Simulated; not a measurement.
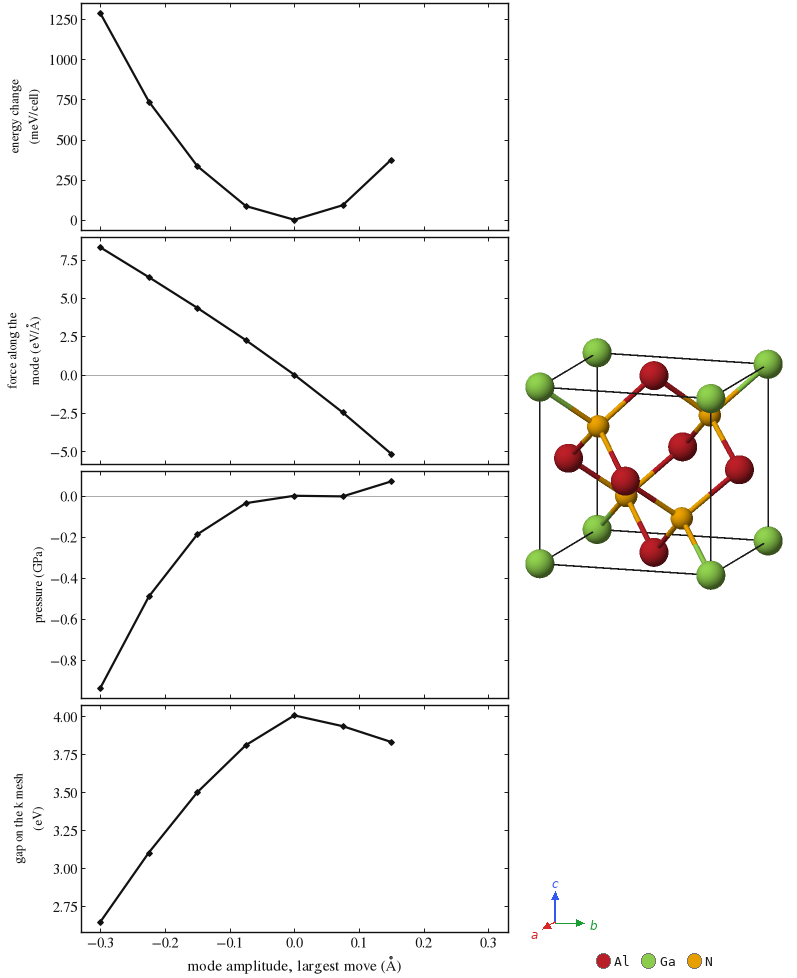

The picture above shows the energy change, force along the mode, pressure and gap on the k mesh against mode amplitude for Al₃GaN₄, space group P-43m (No. 215). The cell is drawn beside the plot.

The given structure:
```
CELL_PARAMETERS angstrom
4.40124 0.00000 0.00000
0.00000 4.40124 0.00000
0.00000 0.00000 4.40124
ATOMIC_POSITIONS crystal
Al 0.50000 0.50000 0.00000
Al 0.50000 0.00000 0.50000
Al 0.00000 0.50000 0.50000
Ga 0.00000 0.00000 0.00000
N 0.74446 0.74446 0.25554
N 0.74446 0.25554 0.74446
N 0.25554 0.74446 0.74446
N 0.25554 0.25554 0.25554
```

Displacement pattern for amplitude 1 (x, y, z for each atom, in the order of the cell):
| atom | x | y | z |
| --- | --- | --- | --- |
| Al1 | −0.20 | −0.20 | −0.68 |
| Al2 | −0.20 | −0.68 | −0.20 |
| Al3 | −0.68 | −0.20 | −0.20 |
| Ga4 | 0.58 | 0.58 | 0.58 |
| N5 | −0.20 | −0.20 | −0.57 |
| N6 | −0.20 | −0.57 | −0.20 |
| N7 | −0.57 | −0.20 | −0.20 |
| N8 | 0.17 | 0.17 | 0.17 |

Calculation: a normal mode of the cell frozen into a crystal at growing amplitude, by plane-wave density functional theory with PAW datasets, free energies less that of the undisturbed cell, pressure positive in compression; scalar-relativistic. Level: r2SCAN, no spin polarisation.

wave cutoff 500 eV; k mesh 6×6×6; occupations Gaussian; smearing width 0.05 eV; k shift (0, 0, 0) (mesh steps); start relaxed.

The points at mode amplitude 0.2250 Å, 0.2625 Å and 0.3000 Å are left out of the plot. What values does the calculation give there?

```
mode amplitude, largest move (Å)  energy change (meV/cell)  force along the mode (eV/Å)  pressure (GPa)  gap on the k mesh (eV)
                          0.2250                     869.0                         -8.1           0.361                   3.705
                          0.2625                    1200.1                         -9.6           0.636                   3.603
                          0.3000                    1589.7                        -11.2           1.025                   3.489
```

Cost: 10 of the runs behind this (r2SCAN single point; inputs of 8 atoms) took 11 to 22 s of wall time each (median 15 s), on 2 threads of Arm Neoverse V1 or Intel Xeon Platinum 8259CL (Skylake/Cascade Lake). Launch command: `dft run input.yaml --threads 2 --pin off --max-ram 5120MiB --backend cpu --events-out ev --progress --plain --runs-dir out`. The hosts were shared with other jobs. The program was a development build.
